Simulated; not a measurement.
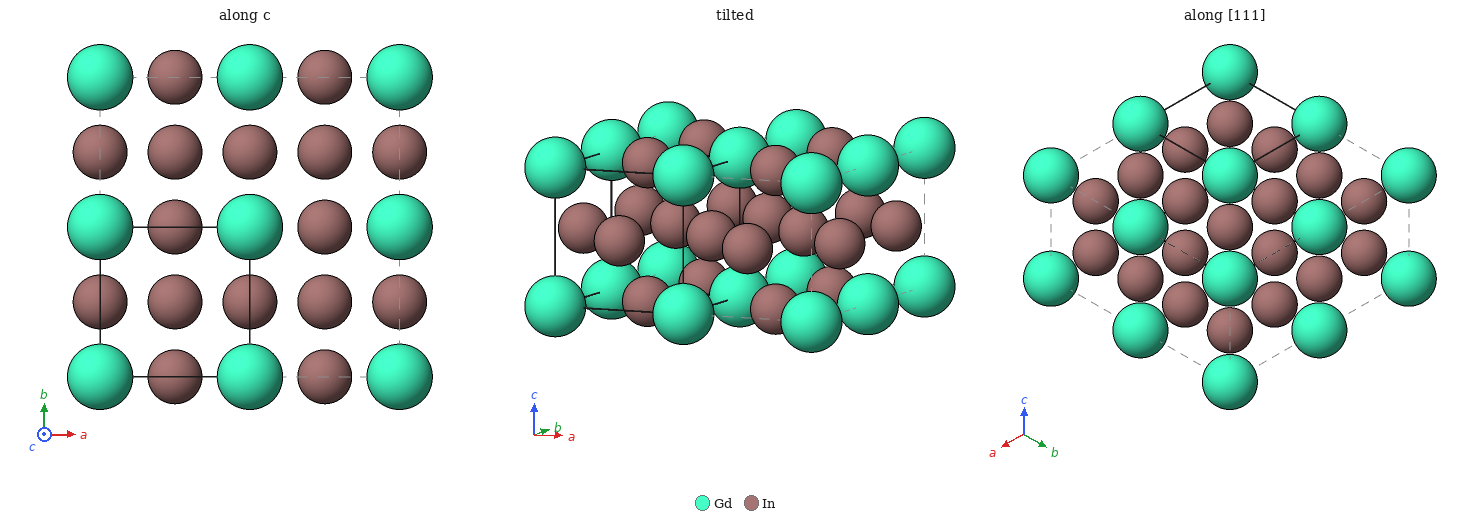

Spheres-only drawing of the structure, looking along the c axis, slightly off an axis and along [111]. The structure is repeated 2×2×1 times; solid lines mark one conventional unit cell. Cell: a = 4.234 Å, b = 4.234 Å, c = 4.234 Å, α = 90.00°, β = 90.00°, γ = 90.00°.

Give a description of the structure.

Its composition is GdIn3. Its lattice is primitive cubic, its space group Pm-3m (No. 221). In terms of structure types, this is Cu₃Au (L1₂) type. With Z = 1, the cell contains 1 Gd, 3 In. Each Gd atom is coordinated by twelve In in a cuboctahedral arrangement at about 3.0 Å. Each In atom has eight In and four Gd in a cuboctahedral arrangement (about 3.0 Å to In, 3.0 Å to Gd) around it.

It goes back to a structure listed in the Materials Project. The cell was then strained or its atoms displaced on purpose. A calculation with the program used it as input.

At this level of theory the cell isn't at rest (compressed, at 31 GPa), so its distances can differ from those at equilibrium, the more so the softer the solid.

Cost: the run behind this (4 atoms in its input) took 8.9 s (wall time) on 2 threads of Arm Neoverse V1, with a peak memory of 0.46 GiB. The command was `dft run input.yaml --threads 2 --pin off --max-ram 6144MiB --backend cpu --events-out ev --progress --plain --runs-dir out`. The host was shared with other jobs. The program was a development build.
